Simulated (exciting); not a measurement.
# Energy of K along an even scaling of the cell

System: K (1 atom in the cell).
Method: Kohn-Sham DFT of a periodic cell, PBE, all-electron LAPW+lo, shipped species files, no spin polarisation (exciting sodium).

The 7 runs differ only in the geometry, by an even scaling of the cell at fixed fractional positions. The structure derives from a Materials Project entry.

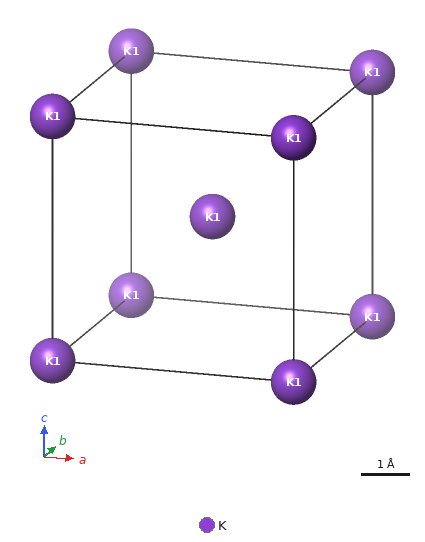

Figure 1. The structure of run 4 (ball-and-stick view of the cell 2 times as large as that of the calculation, set on its symmetry axes, seen slightly off an axis; atoms are numbered from 1 in the order of the input).

## Input of run 4
```
<input>
  <title>K</title>
  <structure speciespath="./" tshift="false">
    <crystal scale="1">
      <basevect>-5.097646801715 5.097646801715 5.097646801715</basevect>
      <basevect>5.097646801715 -5.097646801715 5.097646801715</basevect>
      <basevect>5.097646801715 5.097646801715 -5.097646801715</basevect>
    </crystal>
    <species speciesfile="K.xml" rmt="2.2">
      <atom coord="0.000000000000 0.000000000000 0.000000000000"/>
    </species>
  </structure>
  <groundstate do="fromscratch" ngridk="7 7 7" rgkmax="8.5" gmaxvr="14" lmaxapw="10" lmaxmat="10" lmaxvr="8" xctype="GGA_PBE" stype="Fermi Dirac" swidth="0.00183747" nempty="8" ValenceRelativity="iora*" epsengy="1e-05" epspot="1e-05" maxscl="60" tforce="true" outputlevel="normal"/>
</input>
```

Command:
```bash
OMP_NUM_THREADS=1 exciting_smp
```

Lattice vectors (Å) and fractional positions of run 4:
```
  -2.697559    2.697559    2.697559
   2.697559   -2.697559    2.697559
   2.697559    2.697559   -2.697559
K   0.000000  0.000000  0.000000
```

Run 6 has the same physical settings and fractional positions; its lattice vectors (Å) are:
```
  -2.733057    2.733057    2.733057
   2.733057   -2.733057    2.733057
   2.733057    2.733057   -2.733057
```

## Results, with one run withheld

| run | volume per atom (Å³) | free energy per atom, from the lowest run given (meV) |
| --- | --- | --- |
| 1 | 73.807 | 0.00 |
| 2 | 75.378 | 0.35 |
| 3 | 76.948 | 1.53 |
| 4 | 78.519 | 3.24 |
| 5 | 80.089 | 5.44 |
| 6 | 81.659 | ? |
| 7 | 83.230 | 11.40 |

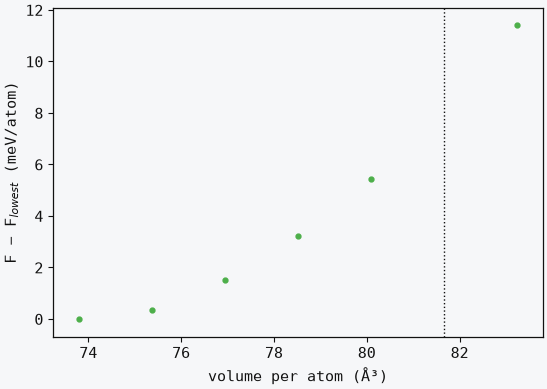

Figure 2. Free energy per atom of the runs given; the dotted line marks run 6.

What should run 6 give?

A cubic polynomial in V^(−2/3) (the Birch–Murnaghan form), fitted to the 6 runs given, misses them by at most 0.05 meV per atom. With x = V^(−2/3) − 0.05483 Å⁻², it reads F = 2.4556 − 2407.2 x + 5.805e+05 x² + 2.716e+06 x³ (meV per atom). At run 6 it gives 8.22 meV per atom, and the run itself gives 8.16. The fit has no minimum inside this range.

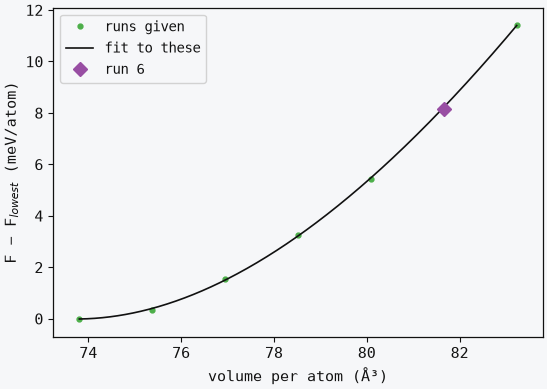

Figure 3. The fit and the withheld run.

## Some lines of the output (run 6)
```
[...]
 DOS at Fermi energy (states/Ha/cell)       :        23.93859694
 Absolute change in total energy   (target) :  0.216637E-03  ( 0.100000E-04)
 Total energy                               :      -602.12665970
 DOS at Fermi energy (states/Ha/cell)       :        23.93860013
 Absolute change in total energy   (target) :  0.107437E-04  ( 0.100000E-04)
 Total energy                               :      -602.12665877
 Fermi energy                               :         0.02282604
 DOS at Fermi energy (states/Ha/cell)       :        23.93858875
 Absolute change in total energy   (target) :  0.921534E-06  ( 0.100000E-04)
 Total energy                               :      -602.12665959
 DOS at Fermi energy (states/Ha/cell)       :        23.93859649
 Absolute change in total energy   (target) :  0.815966E-06  ( 0.100000E-04)
 Total energy                               :      -602.12665933
 DOS at Fermi energy (states/Ha/cell)       :        23.93859385
```

Wall-clock times: PBE single point, 54 s; PBE equation of state (6 runs), 43 to 58 s each. They ran on one thread of Arm Neoverse V2. Each time covers all that its run computed. The hosts were shared, so the times are rough.
